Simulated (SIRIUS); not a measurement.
**A series of single points on CuO**

System: CuO (Cc, 4 atoms in the cell).
Method: Kohn-Sham DFT of a periodic cell, PBEsol, dojo-sr-pbesol-0.4.1-standard, no spin polarisation (SIRIUS 7.12.0).

The 7 runs differ only in the geometry, by an even scaling of the cell at fixed fractional positions. The structure derives from an entry of the Crystallography Open Database.

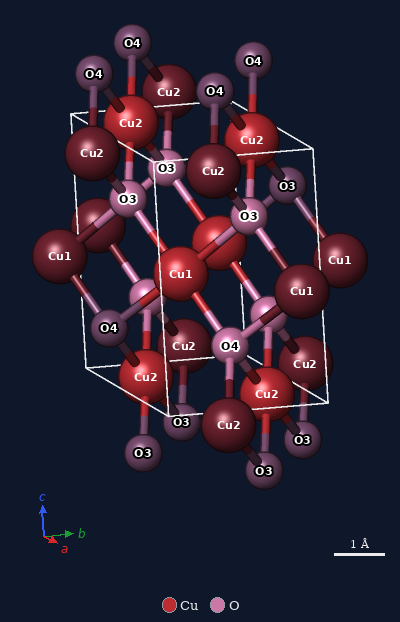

Figure 1. The structure of run 4 (ball-and-stick view of the cell 2 times as large as that of the calculation, set on its symmetry axes, seen slightly off an axis; neighbours outside the cell are drawn fainter; atoms are numbered from 1 in the order of the input). An atom can appear more than once, as a periodic image.

## Input of run 4
```
{
  "control": {
    "processing_unit": "cpu",
    "verbosity": 2,
    "num_bands_to_print": 35,
    "print_forces": true,
    "print_stress": true
  },
  "parameters": {
    "electronic_structure_method": "pseudopotential",
    "xc_functionals": ["XC_GGA_X_PBE_SOL", "XC_GGA_C_PBE_SOL"],
    "gk_cutoff": 9.6,
    "pw_cutoff": 19.2,
    "ngridk": [10, 10, 5],
    "shiftk": [0, 0, 0],
    "smearing": "fermi_dirac",
    "smearing_width": 0.0018374661,
    "num_bands": 35,
    "num_mag_dims": 0,
    "num_dft_iter": 100,
    "energy_tol": 1e-08,
    "density_tol": 1e-06
  },
  "iterative_solver": {
    "type": "davidson",
    "min_tolerance": 1e-10
  },
  "mixer": {
    "type": "anderson",
    "beta": 0.7,
    "max_history": 8
  },
  "settings": {
    "tol_ne": 1e-10,
    "pseudo_grid_cutoff": 6.5
  },
  "unit_cell": {
    "lattice_vectors": [
      [4.430746358104, -3.237856741934, 0.0],
      [4.430746358104, 3.237856741934, 0.0],
      [-1.626212046682, 0.0, 9.560949127168]
    ],
    "atom_coordinate_units": "lattice",
    "atom_types": ["Cu", "O"],
    "atom_files": {
      "Cu": "Cu.json",
      "O": "O.json"
    },
    "atoms": {
      "Cu": [
        [0.4968, 0.0032, 0.5],
        [0.0032, 0.4968, 0.0]
      ],
      "O": [
        [0.4056, 0.5714, 0.7537],
        [0.5714, 0.4056, 0.2537]
      ]
    }
  }
}
```

Command:
```bash
upf_to_json Cu.upf
upf_to_json O.upf
OMP_NUM_THREADS=4 sirius.scf --input=sirius.json --output=out.json --task=0
```

Lattice vectors (Å) and fractional positions of run 4:
```
   2.344650   -1.713400    0.000000
   2.344650    1.713400    0.000000
  -0.860554    0.000000    5.059436
Cu  0.496800  0.003200  0.500000
Cu  0.003200  0.496800  0.000000
O   0.405600  0.571400  0.753700
O   0.571400  0.405600  0.253700
```

Run 3 differs from it as follows:
```diff
-      [4.430746358104, -3.237856741934, 0.0],
-      [4.430746358104, 3.237856741934, 0.0],
-      [-1.626212046682, 0.0, 9.560949127168]
+      [4.401008909333, -3.216125504906, 0.0],
+      [4.401008909333, 3.216125504906, 0.0],
+      [-1.615297543032, 0.0, 9.496779749877]
```

## Results, with one run withheld

| run | volume per atom (Å³) | free energy per atom, from the lowest run given (meV) | pressure (GPa) |
| --- | --- | --- | --- |
| 1 | 9.553 | 11.03 | 9.40 |
| 2 | 9.756 | 2.04 | 4.80 |
| 3 | 9.959 | ? | ? |
| 4 | 10.163 | 0.00 | −2.95 |
| 5 | 10.366 | 5.82 | −6.21 |
| 6 | 10.569 | 15.54 | −9.11 |
| 7 | 10.772 | 28.73 | −11.69 |

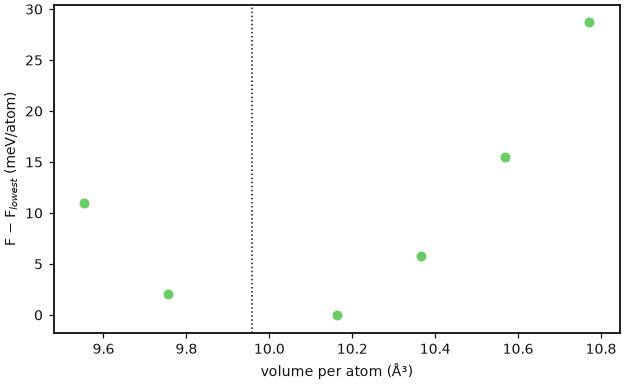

Figure 2. Free energy per atom of the runs given; the dotted line marks run 3.

What should run 3 give?

A cubic polynomial in V^(−2/3) (the Birch–Murnaghan form), fitted to the 6 runs given, misses them by under 0.01 meV per atom. With x = V^(−2/3) − 0.21288 Å⁻², it reads F = 0.35067 − 1451.4 x + 2.7844e+05 x² + 4.3799e+05 x³ (meV per atom). At run 3 it gives −1.44 meV per atom, and the run itself gives −1.44. The slope of the fit gives a pressure −dF/dV of 0.74 GPa there, and the run prints 0.70 GPa. The fit has its minimum at 9.998 Å³ per atom, where V d²F/dV² gives 186 GPa. Cell shape and fractional positions are held, so this is the stiffness under even scaling; the relaxed bulk modulus wasn't computed.

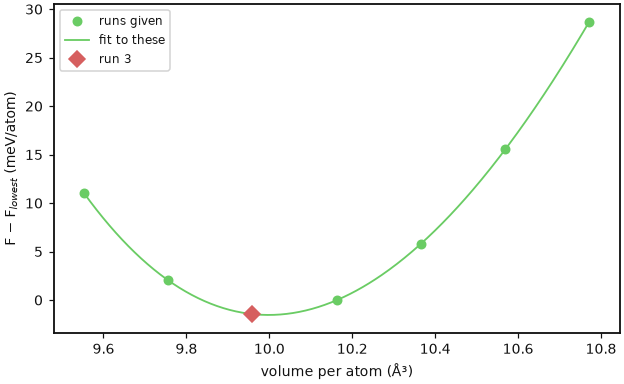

Figure 3. The fit and the withheld run.

## Some lines of the output (run 3)
```
[...]
[find] Total energy                   :    -411.80457861 (Ha),    -823.60915723 (Ry)
[find] Free energy (E-TS)             :    -411.80528230 (Ha),    -823.61056460 (Ry)
[find] Efermi                         :       0.47032306
[find] Total energy                   :    -411.80457853 (Ha),    -823.60915706 (Ry)
[find] Free energy (E-TS)             :    -411.80528235 (Ha),    -823.61056470 (Ry)
[find] Efermi                         :       0.47033465
[find] Free energy (E-TS)             :    -411.80528236 (Ha),    -823.61056473 (Ry)
[find] Efermi                         :       0.47032653
[find] Total energy                   :    -411.80457862 (Ha),    -823.60915724 (Ry)
[find] Free energy (E-TS)             :    -411.80528237 (Ha),    -823.61056473 (Ry)
[find] Efermi                         :       0.47032501
[find] Total energy                   :    -411.80457862 (Ha),    -823.60915725 (Ry)
[find] Efermi                         :       0.47032511
[find] Efermi                         :       0.47032539
```

Notes: The run has no spin polarisation, so a magnetic state may lie lower.

Time and hardware: 7 timed runs behind this (PBEsol single point; inputs of 4 atoms) took 2.4 to 2.7 min of wall time each (median 2.5 min), on 4 threads of Intel Xeon Platinum 8259CL (Skylake/Cascade Lake). The hosts were shared with other jobs.
